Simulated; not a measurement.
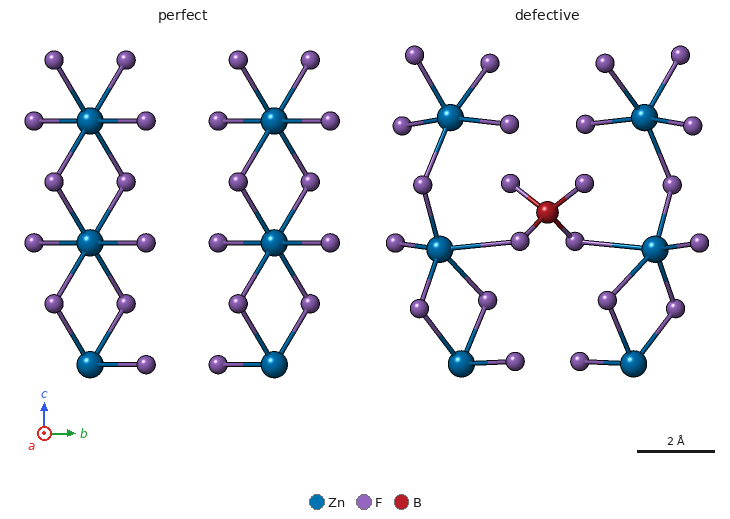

Left: perfect ZnF2. Right: the same region with one point defect, after relaxing the atoms in a supercell of 48 sites. A ball-and-stick model of the atoms within 5.4 Å of one point, in a slice 4.2 Å thick across the line of sight, seen along the a axis.

These are results of DFT PBE, scalar-relativistic, plane waves, PAW, not measurements. Settings: plane-wave cutoff 420 eV; k-point mesh 2 × 2 × 2; occupations gaussian; smearing width 0.01 eV; mesh shifted by (0.5, 0.5, 0.5); collinear spin. The cell is small and the k-mesh coarse, so the numbers are rough. A uniform background neutralises the charged cell. The axes drawn are those of the host's conventional cell.

Which defect is it?

Answer. An extra boron atom is put between the host's atoms (an interstitial).

The charge state of the cell is +2.

What does the relaxation do around it?

Answer. The B atom starts with 4 F at 1.91 Å around its place and ends with 4 F at 1.42 Å. Of the host's atoms, a fluorine atom moves furthest from its site, by 0.55 Å.

Wall times, where recorded: PBE single point (48 atoms), 8.9 s on 4 threads of Arm Neoverse V2; PBE relaxation (49 atoms), 9.2 min on 4 threads of Arm Neoverse V1. The times give a sense of scale, and aren't a controlled comparison. The machines were shared with other jobs. The program was a development build.
